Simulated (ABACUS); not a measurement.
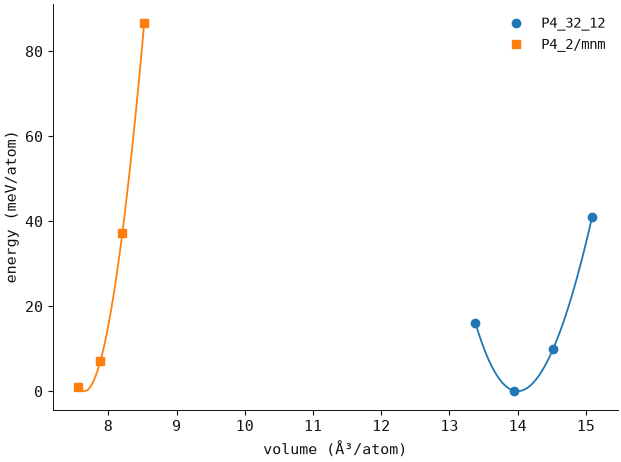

Energy against volume, with one curve for each structure, for SiO₂. Each energy curve has its own zero, so the curves don't rank the structures.

Settings that differ: P4_32_12: density cutoff 4570 eV, wave cutoff 1140 eV, k mesh 5×5×3, potentials PseudoDojo-NC-SR-0.4.1-LDA-standard; P4_2/mnm: density cutoff 5010 eV, wave cutoff 1250 eV, k mesh 5×5×8, potentials PseudoDojo-NC-SR-0.4.1-LDA-stringent.

The fitted equilibrium volumes, smallest first, are P4_2/mnm 7.65, P4_32_12 14.00 Å³/atom. The fitted bulk moduli, smallest first, are P4_32_12 174.9, P4_2/mnm 333.0 GPa.

Computed with ABACUS 3.10.1: DFT in plane waves or numerical atomic orbitals with pseudopotentials, no spin polarisation; energies at scaled volumes of the given cell, shape and fractions fixed, counted from the fit's minimum, third-order Birch-Murnaghan fit. Level: LDA.

occupations Fermi–Dirac; smearing width 0.05 eV.

Limits of the calculation: the atomic fractions, and in a volume scan the shape, are frozen while scaling, which makes layered, chain and framework solids too stiff.

Timing: 10 timed runs behind this (LDA equation of state; inputs of 6 to 12 atoms) took 6.3 s to 2.8 min of wall time each (median 34 s), on 4 MPI ranks of Intel Xeon 6975P-C (Granite Rapids). Launch command: `OMP_NUM_THREADS=1 mpirun -np 4 abacus > log`. The hosts were shared with other jobs, which can slow a run.
